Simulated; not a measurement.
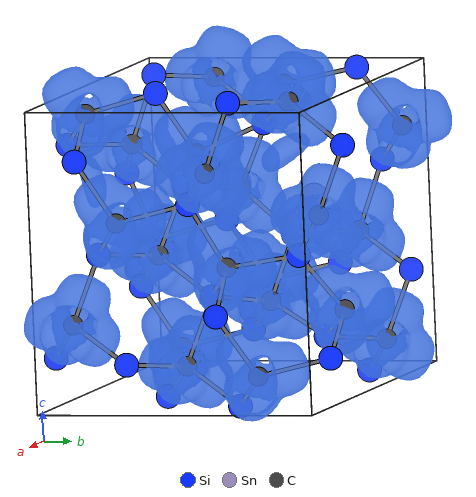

Figure. Si$_{24}$SnC$_{23}$ (cell with a defect). Isosurface of the electron localisation function at 0.7 (blue), seen slightly off an axis. Core shells and regions of very low density are left out. Sticks mark near contacts.

All numbers below come from DFT PBE, scalar-relativistic, plane waves, PAW.

Describe the localisation domains.

The surface consists of four regions between bonded Si–Sn atoms (shared pairs) and 23 regions on C in which the atom's valence shell and bonds are merged, counted in one cell of 48 atoms. Regions shared between cells count once. Along the contacts the grid gives the following. Si–C (1.84 Å): the ELF peaks at about 0.95 between the atoms (a covalent bond). Si–Sn (2.30 Å): the ELF peaks at about 0.90 in the valence shell of Si, 0.9 Å from its nucleus, and is about 0.70 at the midpoint.

Does the calculation give a band gap?

It is gapped, with a Kohn–Sham gap of 1.6 eV on the k-point mesh, an upper bound to the gap of this method.

Time and hardware: a run of the PBE relaxation behind this (48 atoms in its input) took 53 s of wall time on 4 threads of Arm Neoverse V1, with a peak memory of 1 GiB. The host was shared with other jobs. The program was a development build.
